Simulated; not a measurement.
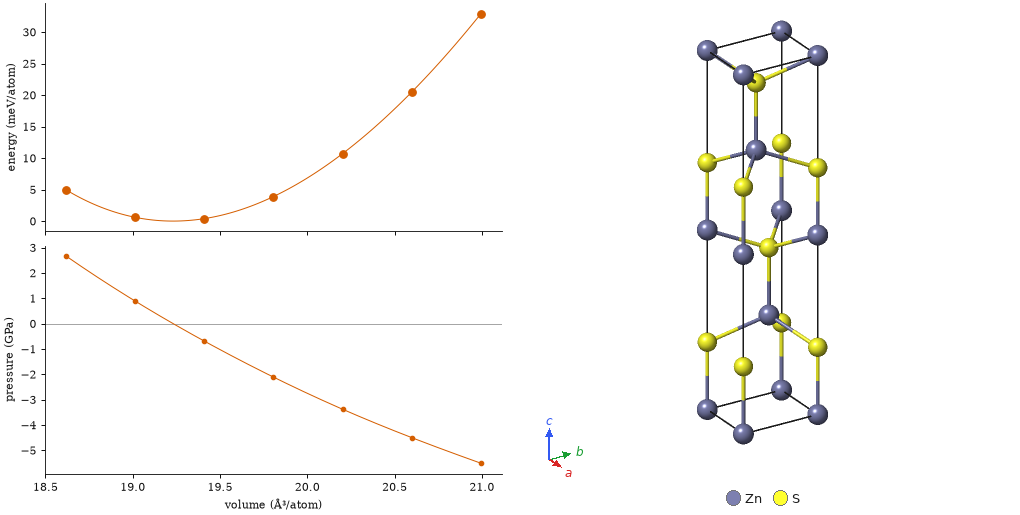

The figure shows the energy and pressure against volume for ZnS, space group P6_3mc (No. 186). The conventional cell is drawn beside the plot.

Structure:
```
CELL_PARAMETERS angstrom
3.82270 0.00000 0.00000
-1.91135 3.31056 0.00000
0.00000 0.00000 12.52000
ATOMIC_POSITIONS crystal
Zn 0.66667 0.33333 0.75000
Zn 0.33333 0.66667 0.25000
Zn 0.00000 0.00000 0.50000
Zn 0.00000 0.00000 0.00000
S 0.66667 0.33333 0.93750
S 0.33333 0.66667 0.43750
S 0.00000 0.00000 0.68750
S 0.00000 0.00000 0.18750
```

Method: plane-wave DFT, no spin polarisation; energies at scaled volumes of the given cell, shape and fractions fixed, counted from the fit's minimum, third-order Birch-Murnaghan fit. Level: revPBE with D4.

k mesh 8×8×3; occupations Fermi–Dirac; smearing width 0.05 eV; potentials built-in PAW; wave cutoff 420 eV; density cutoff 1680 eV.

Q: How stiff is the solid, and where is its volume at rest?

A: A third-order Birch–Murnaghan fit gives V0 = 19.23 Å³/atom, B0 = 76.6 GPa and B′ = 4.5.

Q: Read off the course of the pressure.

A: It falls from 2.67 GPa at volume 18.62 Å³/atom to −5.51 GPa at 20.99 Å³/atom, and changes sign near 19.24 Å³/atom.

Keep in mind: the functional was run on potentials made for another functional; the atomic fractions, and in a volume scan the shape, are frozen while scaling, which makes layered, chain and framework solids too stiff.

The computed values:

```tsv
volume (Å³/atom)	energy (meV/atom)	pressure (GPa)
18.62	4.96	2.67
19.01	0.60	0.89
19.41	0.39	-0.69
19.81	3.89	-2.11
20.20	10.70	-3.38
20.60	20.47	-4.50
20.99	32.88	-5.51
```

Time and hardware: the revPBE+D4 equation of state behind this (8 atoms in its input) took 2.1 min on 2 threads of Intel Xeon at 2.5 GHz (Skylake/Cascade Lake). The host was shared, so the time is rough. The program was a development build.
